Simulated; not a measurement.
GaN

```yaml
crystal:
  lattice:
    - [4.27047, 0.00000, 0.00000]
    - [0.00000, 4.27047, 0.00000]
    - [0.00000, 0.00000, 4.27047]
  atoms:
    - { symbol: Ga, position: [0.00000, 0.00000, 0.00000] }
    - { symbol: Ga, position: [0.50000, 0.50000, 0.00000] }
    - { symbol: Ga, position: [0.50000, 0.00000, 0.50000] }
    - { symbol: Ga, position: [0.00000, 0.50000, 0.50000] }
    - { symbol: N, position: [0.50000, 0.00000, 0.00000] }
    - { symbol: N, position: [0.00000, 0.50000, 0.00000] }
    - { symbol: N, position: [0.00000, 0.00000, 0.50000] }
    - { symbol: N, position: [0.50000, 0.50000, 0.50000] }
```

Space group Fm-3m; a cell that goes back to a database of computed crystals (as listed there, or changed since), not necessarily the ambient phase; computed pressure about −10 GPa in this cell.

Level of theory: Kohn-Sham DFT of a periodic cell, PBE0, built-in PAW.

**What will maps of the valence pseudo-density and electron localisation function show?**

Ga–N (2.14 Å): ρ is about 0.5 e/Å³ halfway; the ELF peaks at about 0.85 in the valence shell of N, 0.7 Å from its nucleus, and is about 0.35 at the midpoint.

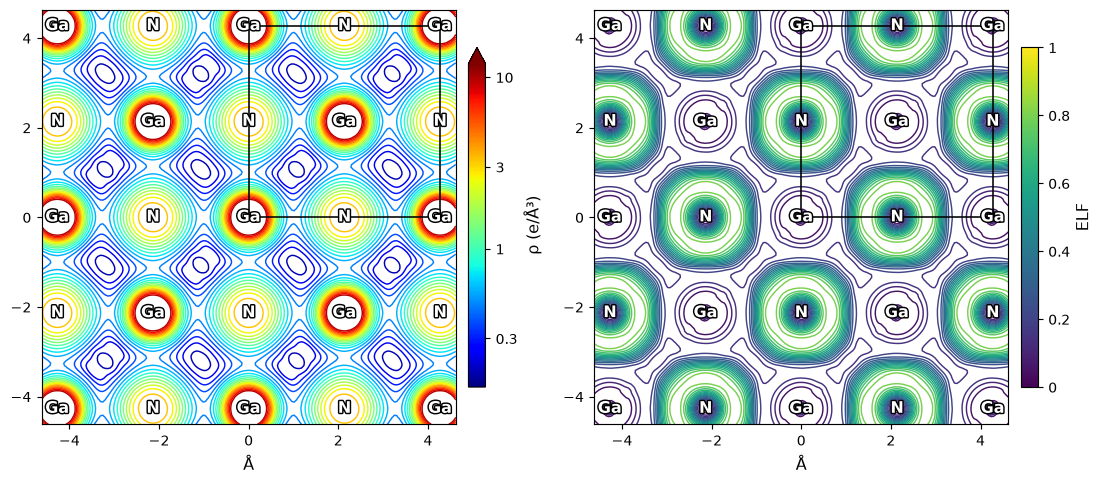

Computed valence pseudo-density and electron localisation function on the (001) plane of the conventional cell, in this order. 

Core electrons are frozen (PAW), and the valence fields are smoothed inside the atomic spheres.

Cost: the PBE0 band structure behind this (2 atoms in its input) took 37 s (wall time) on one NVIDIA H100 GPU, with 2 threads of AMD EPYC 7R13 (Zen 3). The host was shared, so the time is rough. The program was a development build.
